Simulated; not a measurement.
**Single-point calculation, with input and output: Zr15SnO32 (part 2 of 3)**

The same run, continued: Zr15SnO32 (defect cell, 48 atoms in the cell); DFT PBE, scalar-relativistic, plane waves, PAW, spin-polarised; cutoff 420 eV, 2×2×2 k-mesh, Gaussian smearing of 0.05 eV, collinear spins. The structure derives from an entry of the Crystallography Open Database.

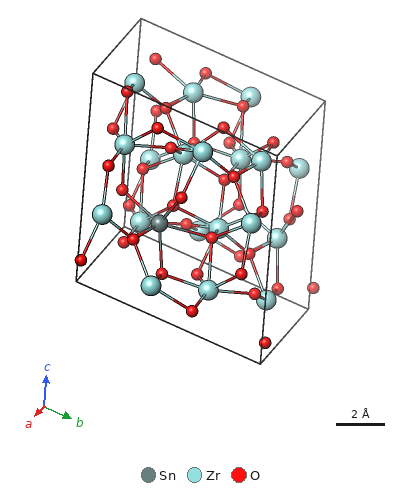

Fig. 1: The input geometry (ball-and-stick view of the cell of the calculation, seen slightly off an axis). An atom can appear more than once, as a periodic image.

## Log, continued
```
--- Forces (eV/Å), atoms counted from 1 ---
  atom   1  Sn    -0.01559337    -0.03194502    -0.00540171
  atom   2  Zr    -0.00334126    -0.00199183    -0.00391898
  atom   3  Zr     0.00485162    -0.00047402    -0.00022439
  atom   4  Zr     0.00908669     0.00084514    -0.00699426
  atom   5  Zr    -0.00083062     0.00321222     0.00384539
  atom   6  Zr     0.00972249    -0.00046530    -0.00332829
  atom   7  Zr    -0.00431515     0.00549725     0.00409969
  atom   8  Zr    -0.00730044    -0.01130217    -0.00202685
  atom   9  Zr     0.00771929    -0.01493871     0.00179816
  atom  10  Zr    -0.00413717    -0.00131166     0.00134018
  atom  11  Zr     0.00163581     0.00720184    -0.00726573
  atom  12  Zr    -0.00625085     0.00217375     0.00406991
  atom  13  Zr     0.01582695     0.00797337    -0.00716556
  atom  14  Zr    -0.00865074     0.01033144     0.00525379
  atom  15  Zr     0.01067765    -0.00902231    -0.00404493
  atom  16  Zr    -0.01400275    -0.00205134     0.00135789
  atom  17  O     -0.00019869    -0.00008332    -0.00078229
  atom  18  O      0.00173919    -0.00167258     0.00074427
  atom  19  O     -0.00077186    -0.00691246     0.00860856
  atom  20  O     -0.00750289     0.00493888     0.00037992
  atom  21  O      0.00134795    -0.00478136     0.00216198
  atom  22  O      0.00126469    -0.00668105    -0.00292082
  atom  23  O      0.00438516     0.00006023     0.00050683
  atom  24  O     -0.00100313    -0.00237699    -0.00439117
  atom  25  O     -0.00386446    -0.00076610     0.00786792
  atom  26  O     -0.00618848    -0.00484846     0.00046244
  atom  27  O      0.00278693     0.00155864     0.00584218
  atom  28  O      0.01560619     0.03051633     0.00172209
  atom  29  O      0.00664821     0.00569190    -0.00045295
  atom  30  O      0.00451926     0.00286123     0.00252701
  atom  31  O     -0.00098144    -0.00190037    -0.00293457
  atom  32  O     -0.01030658    -0.00227624    -0.00732778
  atom  33  O      0.00244586     0.00786853    -0.00493343
  atom  34  O     -0.00568866    -0.00329474    -0.00416797
  atom  35  O      0.00159696     0.00430862     0.00010801
  atom  36  O      0.00083596    -0.00096701    -0.00014997
  atom  37  O      0.00167475     0.00669137     0.00805180
  atom  38  O      0.00003523     0.00435571     0.00025162
  atom  39  O     -0.00572436    -0.00428356     0.00299675
  atom  40  O     -0.00034954     0.00055832     0.00101912
  atom  41  O      0.00023758     0.00577698    -0.00010559
  atom  42  O     -0.00387342     0.00489826    -0.00710771
  atom  43  O     -0.00183886    -0.00098320     0.00070801
  atom  44  O      0.00246593    -0.00334337    -0.00278994
  atom  45  O      0.00239716     0.00951116     0.00768136
  atom  46  O      0.00046069    -0.00720654     0.00556839
  atom  47  O      0.00504974    -0.00297076     0.00233831
  atom  48  O     -0.00231334     0.00206966    -0.00301415
  max |Σ_I F_I| component: 1.37e-4 eV/Å
--- Band table (eV; the first three rows and the last of 16) ---
  k-point 0 ↑: bands = ["-36.3683", "-36.3436", "-36.3419", "-36.3365", "-36.3254", "-36.3202", "-36.3178", "-36.3163", "-36.3139", "-36.3088", "-36.3027", "-36.2957", "-36.2913", "-36.2845", "-36.2707", "-14.9668", "-14.9514", "-14.9379", "-14.8565", "-14.8501", "-14.8242", "-14.8117", "-14.7625", "-14.7574", "-14.7494", "-14.7343", "-14.7254", "-14.6965", "-14.6670", "-14.6408", "-14.6065", "-14.5806", "-14.5672", "-14.5536", "-14.5476", "-14.5427", "-14.5334", "-14.5241", "-14.4714", "-14.4641",
      "-14.4469", "-14.4357", "-14.4337", "-14.4092", "-14.3983", "-14.3795", "-14.3679", "-14.3539", "-14.3416", "-14.3271", "-14.3079", "-14.3000", "-14.2977", "-14.2949", "-14.2872", "-14.2813", "-14.2756", "-14.2608", "-14.2409", "-14.2326", "-9.1668", "-9.0969", "-8.9238", "-8.8081", "-8.7754", "-6.6639", "-5.8429", "-5.6762", "-5.6206", "-5.5172", "-5.5014", "-5.4305", "-5.4200", "-5.3931", "-5.3504", "-5.2752", "-5.2460", "-5.2200", "-5.2036", "-5.1724",
      "-5.1230", "-4.9437", "-4.8411", "-4.8249", "-4.7808", "-4.7313", "-4.6940", "-4.6515", "-4.6211", "-4.5768", "-4.5672", "-4.5562", "-4.5214", "-4.4834", "-4.4317", "-4.3687", "-4.3060", "4.6324", "6.1102", "6.2205", "6.2719", "6.3742", "6.4251", "6.6072", "6.6588", "6.6828", "6.7376", "6.8918", "6.9184", "6.9452", "6.9991", "7.0174", "7.0715", "7.1224", "7.1612", "7.1923", "7.2653", "7.3313", "7.4661", "7.5239",
      "7.5853", "7.5866", "7.6377", "7.6573", "7.7670", "7.8723", "7.9033", "7.9748", "8.0294", "8.0929", "8.1800", "8.1942", "8.2103", "8.2356", "8.2462", "8.3007", "8.3567", "8.3907", "8.5084", "8.5603", "8.5958", "8.6263", "8.6536", "8.7055", "8.7771", "8.7978", "8.9014", "8.9596", "9.0244", "9.0523", "9.0642", "9.1011", "9.1500", "9.1661", "9.2152", "9.2333", "9.3101", "9.4317", "9.5487", "9.5637",
      "9.6361", "9.6478", "9.7001", "9.7309", "9.7552", "9.7586", "9.7967", "9.8144", "9.8336", "9.8802", "9.8966", "9.9419", "10.0736", "10.1607", "10.2230", "10.2540", "10.2712", "10.3113", "10.3315", "10.4469", "10.4818", "10.4980", "10.5140", "10.5455", "10.5942", "10.6364", "10.7311", "10.7932", "10.8286", "10.8980", "10.9367", "11.0856", "11.1975", "14.9212", "15.2288", "15.3037", "15.4389", "15.5192", "15.5691", "15.6092",
      "15.6853", "15.7105", "15.7556", "15.7785", "15.8092", "15.8185", "15.8843", "15.9836", "16.0813", "16.1908", "16.2342", "16.3284", "16.4138", "16.4956", "16.5643", "16.5758", "16.6095", "16.6751", "16.6979", "16.7621", "16.8007", "16.8485", "16.8907", "16.9583", "17.0576", "17.0798", "17.1342", "17.2243", "17.2688", "17.4544", "17.5240", "17.5306", "17.6159", "17.6885", "17.7541", "17.8657", "17.9387", "17.9496", "18.0750", "18.1421",
      "18.2150", "18.5101"]
  k-point 1 ↑: bands = ["-36.3601", "-36.3538", "-36.3414", "-36.3348", "-36.3258", "-36.3236", "-36.3216", "-36.3143", "-36.3107", "-36.3079", "-36.3019", "-36.2954", "-36.2937", "-36.2826", "-36.2700", "-14.8994", "-14.8950", "-14.8885", "-14.8783", "-14.8694", "-14.8612", "-14.8454", "-14.8203", "-14.8067", "-14.7816", "-14.7773", "-14.7571", "-14.7120", "-14.6966", "-14.6065", "-14.5968", "-14.5604", "-14.5533", "-14.5499", "-14.5372", "-14.5218", "-14.5011", "-14.4725", "-14.4545", "-14.4360",
      "-14.4155", "-14.4121", "-14.4040", "-14.3833", "-14.3783", "-14.3640", "-14.3617", "-14.3517", "-14.3494", "-14.3378", "-14.3305", "-14.3238", "-14.3167", "-14.3087", "-14.3003", "-14.2907", "-14.2858", "-14.2808", "-14.2689", "-14.2546", "-9.1676", "-9.0974", "-8.9240", "-8.8082", "-8.7754", "-6.3292", "-6.1222", "-5.7703", "-5.6923", "-5.6166", "-5.5546", "-5.4812", "-5.4033", "-5.3934", "-5.3515", "-5.3222", "-5.2690", "-5.2160", "-5.1592", "-5.1330",
      "-5.1093", "-4.9698", "-4.7909", "-4.7383", "-4.7064", "-4.6941", "-4.6905", "-4.6414", "-4.6085", "-4.5942", "-4.5239", "-4.5195", "-4.5118", "-4.4726", "-4.4425", "-4.3797", "-4.3307", "4.6566", "6.2318", "6.2717", "6.3621", "6.4263", "6.5366", "6.5671", "6.6439", "6.7191", "6.7285", "6.7611", "6.8127", "6.8779", "6.9455", "7.0034", "7.0731", "7.1456", "7.1783", "7.2178", "7.2687", "7.3611", "7.3821", "7.4431",
      "7.4851", "7.5928", "7.6761", "7.6920", "7.7220", "7.7812", "7.8139", "7.9168", "7.9794", "8.0454", "8.0486", "8.0781", "8.0958", "8.1308", "8.2014", "8.2913", "8.3958", "8.4575", "8.4782", "8.5743", "8.5989", "8.6609", "8.7142", "8.7457", "8.8119", "8.8618", "8.9684", "8.9889", "9.0039", "9.0512", "9.0994", "9.1261", "9.2259", "9.2803", "9.2871", "9.3391", "9.3532", "9.3910", "9.4742", "9.5125",
      "9.5335", "9.5868", "9.6050", "9.6508", "9.6697", "9.7428", "9.7710", "9.8830", "9.9054", "9.9292", "9.9853", "9.9885", "10.0621", "10.1735", "10.2129", "10.3962", "10.4355", "10.4499", "10.4864", "10.5222", "10.5601", "10.5762", "10.6175", "10.6208", "10.6866", "10.7045", "10.7268", "10.7539", "10.7682", "10.8013", "10.8300", "10.9554", "10.9769", "14.8385", "15.2776", "15.2832", "15.3248", "15.4034", "15.5327", "15.5640",
      "15.7406", "15.7668", "15.8024", "15.8273", "15.8443", "15.8562", "15.9000", "16.0190", "16.0492", "16.2032", "16.2725", "16.3565", "16.4177", "16.4509", "16.5350", "16.5930", "16.6305", "16.6770", "16.7155", "16.7345", "16.7811", "16.7985", "16.8086", "16.9609", "17.0150", "17.0618", "17.1318", "17.1649", "17.1992", "17.3642", "17.3910", "17.4581", "17.7695", "17.8174", "17.8268", "17.8466", "17.8817", "18.0871", "18.1868", "18.2867",
      "18.4379", "18.5740"]
  k-point 2 ↑: bands = ["-36.3607", "-36.3510", "-36.3421", "-36.3364", "-36.3297", "-36.3224", "-36.3194", "-36.3150", "-36.3115", "-36.3056", "-36.3028", "-36.2944", "-36.2930", "-36.2831", "-36.2706", "-14.9064", "-14.8890", "-14.8788", "-14.8735", "-14.8694", "-14.8528", "-14.8397", "-14.8325", "-14.8129", "-14.7926", "-14.7773", "-14.7582", "-14.7244", "-14.6837", "-14.6434", "-14.6267", "-14.5356", "-14.5317", "-14.5216", "-14.5124", "-14.5061", "-14.4918", "-14.4868", "-14.4602", "-14.4502",
      "-14.4315", "-14.4114", "-14.3902", "-14.3886", "-14.3803", "-14.3641", "-14.3603", "-14.3536", "-14.3448", "-14.3397", "-14.3313", "-14.3277", "-14.3152", "-14.3084", "-14.3054", "-14.3002", "-14.2970", "-14.2824", "-14.2633", "-14.2442", "-9.1673", "-9.0973", "-8.9241", "-8.8082", "-8.7754", "-6.3159", "-6.1081", "-5.8735", "-5.7696", "-5.5466", "-5.4780", "-5.4223", "-5.4147", "-5.3527", "-5.3336", "-5.2846", "-5.2678", "-5.2464", "-5.2015", "-5.1933",
      "-5.0734", "-5.0307", "-4.8139", "-4.7246", "-4.7011", "-4.6842", "-4.6511", "-4.6368", "-4.6162", "-4.5925", "-4.5443", "-4.5315", "-4.5095", "-4.4674", "-4.4307", "-4.3711", "-4.3518", "4.6622", "6.2269", "6.4081", "6.4773", "6.5123", "6.5749", "6.6448", "6.6611", "6.6976", "6.7369", "6.7718", "6.8219", "6.8503", "6.9064", "6.9485", "7.0104", "7.0653", "7.0931", "7.1362", "7.1896", "7.2464", "7.3276", "7.4271",
      "7.4953", "7.5634", "7.5868", "7.6790", "7.6932", "7.7184", "7.8444", "7.8758", "7.9019", "7.9680", "8.0127", "8.0443", "8.0529", "8.1690", "8.2529", "8.2872", "8.3741", "8.4028", "8.5485", "8.5840", "8.6964", "8.7244", "8.7689", "8.7850", "8.8421", "8.9539", "8.9559", "9.0141", "9.0464", "9.0811", "9.1041", "9.2070", "9.2697", "9.3182", "9.3546", "9.4125", "9.4728", "9.4843", "9.5330", "9.5611",
      "9.6157", "9.7248", "9.7498", "9.7891", "9.7968", "9.8102", "9.8206", "9.8350", "9.8518", "9.8747", "9.9427", "10.0189", "10.0205", "10.0783", "10.1455", "10.2021", "10.2259", "10.2861", "10.2987", "10.4453", "10.4726", "10.5238", "10.5540", "10.6170", "10.6561", "10.7145", "10.7220", "10.8045", "10.8221", "10.8621", "10.8841", "10.9142", "10.9383", "14.7831", "15.2001", "15.3104", "15.4387", "15.4580", "15.4878", "15.5650",
      "15.6475", "15.6894", "15.8099", "15.9071", "15.9346", "15.9643", "16.0017", "16.0688", "16.1233", "16.1624", "16.1818", "16.3446", "16.3938", "16.4375", "16.4780", "16.4881", "16.5827", "16.6214", "16.6659", "16.6877", "16.7307", "16.7427", "16.7840", "16.8458", "17.1398", "17.2207", "17.3068", "17.3398", "17.4365", "17.4416", "17.4545", "17.5074", "17.5264", "17.6686", "17.7519", "17.7891", "17.8528", "18.1646", "18.1834", "18.2902",
      "18.3402", "18.5820"]
  k-point 7 ↓: bands = ["-36.3578", "-36.3475", "-36.3427", "-36.3407", "-36.3296", "-36.3226", "-36.3218", "-36.3152", "-36.3138", "-36.3064", "-36.3014", "-36.2956", "-36.2915", "-36.2816", "-36.2693", "-14.9550", "-14.9327", "-14.9288", "-14.9167", "-14.8133", "-14.7964", "-14.7814", "-14.7787", "-14.7724", "-14.7681", "-14.7569", "-14.7316", "-14.7082", "-14.6857", "-14.6601", "-14.6279", "-14.6047", "-14.5991", "-14.5929", "-14.5548", "-14.5358", "-14.5299", "-14.4723", "-14.4331", "-14.4246",
      "-14.4103", "-14.4026", "-14.3885", "-14.3560", "-14.3530", "-14.3490", "-14.3427", "-14.3391", "-14.3342", "-14.3327", "-14.3256", "-14.3174", "-14.3159", "-14.3114", "-14.3046", "-14.3000", "-14.2990", "-14.2915", "-14.2835", "-14.2799", "-9.1682", "-9.0977", "-8.9245", "-8.8083", "-8.7755", "-6.1688", "-5.8457", "-5.8020", "-5.7363", "-5.6714", "-5.6478", "-5.6219", "-5.5904", "-5.5758", "-5.3382", "-5.3014", "-5.2831", "-5.2436", "-5.1590", "-5.1325",
      "-5.0765", "-4.9920", "-4.8716", "-4.7137", "-4.6870", "-4.6582", "-4.6341", "-4.6192", "-4.5838", "-4.5469", "-4.5288", "-4.4632", "-4.4539", "-4.4291", "-4.4065", "-4.3977", "-4.3392", "4.6130", "6.2547", "6.3439", "6.3955", "6.4279", "6.4792", "6.5652", "6.6491", "6.7963", "6.9019", "6.9280", "6.9810", "7.0121", "7.1380", "7.1509", "7.1674", "7.1820", "7.2397", "7.2741", "7.2841", "7.3258", "7.3565", "7.3729",
      "7.3825", "7.4311", "7.4395", "7.4797", "7.5548", "7.5775", "7.5975", "7.7128", "7.8094", "7.8278", "7.9412", "7.9937", "8.0796", "8.1263", "8.3202", "8.3440", "8.3993", "8.4490", "8.5228", "8.5698", "8.6175", "8.6377", "8.7376", "8.8014", "8.8207", "8.8312", "8.8620", "8.9468", "9.0497", "9.0771", "9.1170", "9.1381", "9.1652", "9.1943", "9.2583", "9.2815", "9.3388", "9.3661", "9.4942", "9.5449",
      "9.5690", "9.5948", "9.6424", "9.6741", "9.7331", "9.7487", "9.7746", "9.7908", "9.8637", "9.9041", "10.0769", "10.1664", "10.2820", "10.3294", "10.3460", "10.3646", "10.3718", "10.4126", "10.4404", "10.4624", "10.4738", "10.4986", "10.5697", "10.5845", "10.7772", "10.7852", "10.8093", "10.8312", "10.8548", "10.9328", "10.9599", "11.0286", "11.0976", "14.7559", "15.1793", "15.2809", "15.3298", "15.3680", "15.4210", "15.4885",
      "15.5369", "15.6778", "15.7349", "15.8214", "15.8365", "15.9071", "16.0959", "16.1670", "16.2018", "16.2291", "16.3077", "16.3333", "16.3482", "16.3837", "16.4482", "16.5080", "16.5772", "16.6071", "16.6634", "16.7125", "16.7408", "16.8682", "16.8784", "17.0649", "17.2259", "17.2521", "17.2889", "17.3410", "17.3833", "17.4271", "17.5082", "17.6324", "17.6895", "17.7024", "17.7218", "17.7864", "17.8155", "17.8350", "17.9713", "18.1530",
      "18.2638", "18.5430"]
```

Timing: the run behind this (48 atoms in its input) took 2.5 min of wall time on 4 threads of Intel Xeon Platinum 8488C (Sapphire Rapids), with a peak memory of 3.7 GiB. Launch command: `dft run input.yaml --threads 4 --pin off --max-ram 10240MiB --backend cpu --events-out ev --progress --plain --runs-dir out`. The host was shared with other jobs. The program was a development build.
